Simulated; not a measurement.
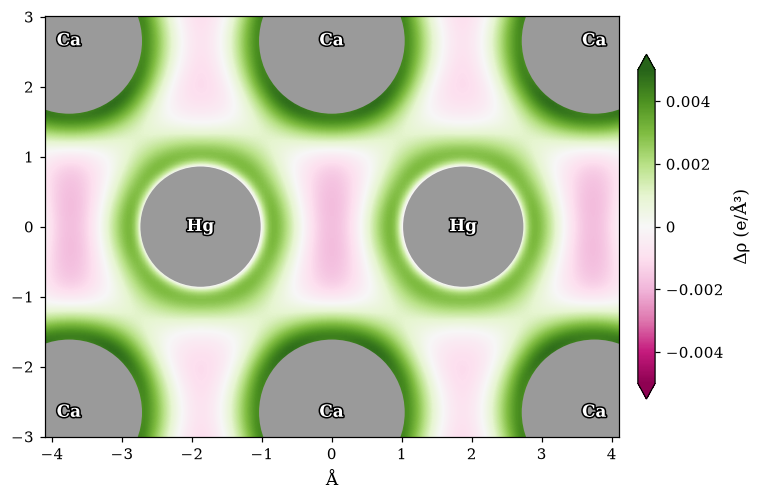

CaHg: difference of two self-consistent densities at the same geometry, ρ(LDA) − ρ(PBE), on the (101) plane of the conventional cell. Grey discs cover the cores, where the PAW densities can't be compared. Cores are masked to 1.0 Å (Ca) and 0.9 Å (Hg).

Space group Pm-3m. Spin-orbit coupling, left out here, splits and shifts the levels of such heavy elements, by tenths of an eV up to several eV. The cell comes from a database of computed structures, not from a measurement.

Both runs: unnamed code, scalar-relativistic, plane waves and PAW, same cutoff, k-points and PAW files (made with PBE).

### How does the change of level move the electrons?

Against PBE, and outside the masked cores, the largest gain lies at the edge of the masked core of Ca, and the largest loss, 0.002 e/Å³, lies 1.9 Å from a mercury nucleus and 2.4 Å from a calcium one.
- Bader charges are Ca +1.29 and Hg −1.29 e with PBE and Ca +1.25 and Hg −1.25 e with LDA. Among metals such charges hang on how the charge between the atoms is shared out.
- At this volume the pressure is 1 GPa with PBE and −3 GPa with LDA.

Time and hardware: of two timed runs behind this (inputs of 2 atoms), the shorter took 13 s of wall time and the longer 15 s, on one thread of Arm Neoverse N1. Launch command: `dft run input.yaml --threads 1 --pin off --max-ram 2560MiB --backend cpu --events-out ev --progress --plain --runs-dir out`. The hosts were shared with other jobs. The program was a development build.
